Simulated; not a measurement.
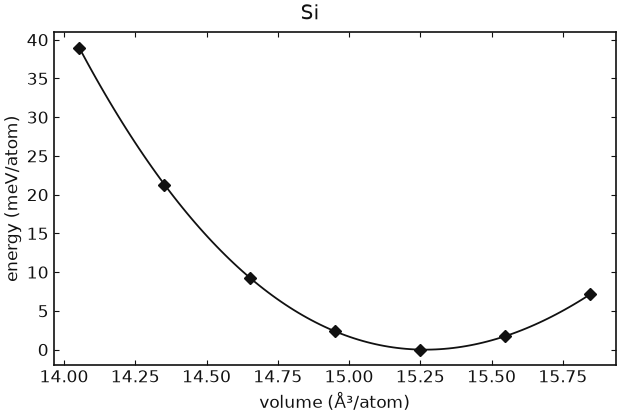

The plot gives the computed energy against volume for Si, space group I4_1/amd (No. 141).

Structure:
```cif
data_structure
_symmetry_space_group_name_H-M 'P 1'
_symmetry_Int_Tables_number 1
_cell_length_a 3.6075
_cell_length_b 3.6075
_cell_length_c 3.6075
_cell_angle_alpha 97.803
_cell_angle_beta 97.803
_cell_angle_gamma 136.757
_cell_volume 29.90
loop_
_atom_site_label
_atom_site_type_symbol
_atom_site_fract_x
_atom_site_fract_y
_atom_site_fract_z
_atom_site_occupancy
Si1 Si 0.50000 0.50000 0.00000 1
Si2 Si 0.25000 0.75000 0.50000 1
```

Computed with an electronic-structure code: plane-wave DFT, no spin polarisation; energies at scaled volumes of the given cell, shape and fractions fixed, counted from the fit's minimum, third-order Birch-Murnaghan fit. Level: r2SCAN.

k mesh 11×11×11; occupations Fermi–Dirac; smearing width 0.05 eV; potentials built-in PAW; wave cutoff 500 eV; density cutoff 2000 eV.

This calculation gives: equilibrium volume 15.27 Å³/atom and bulk modulus 112 GPa.

Now the level changes from r2SCAN to LDA. The second calculation uses wave cutoff 420.0 eV. How do these quantities change?

The equilibrium volume falls from 15.27 to 14.84 Å³/atom (−2.8 %) and the bulk modulus rises from 112 to 117 GPa (+4.5 %).

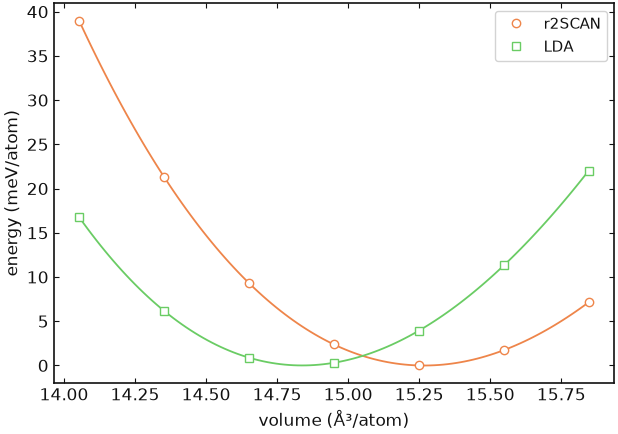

The two results together.

For both, limits of the calculation: the atomic fractions, and in a volume scan the shape, are frozen while scaling, which makes layered, chain and framework solids too stiff.

V0 and the bulk modulus come from third-order Birch–Murnaghan fits.

Wall times with 2 atoms in the input: LDA single point (7 runs), 0.87 to 1.6 s each; r2SCAN single point (7 runs), 2.3 to 3.2 s each; LDA equation of state, 8.5 s; r2SCAN equation of state, 19 s. They ran on 2 threads of AMD EPYC 7R13 (Zen 3). Each time covers all that its run computed. The hosts were shared with other jobs. The program was a development build.
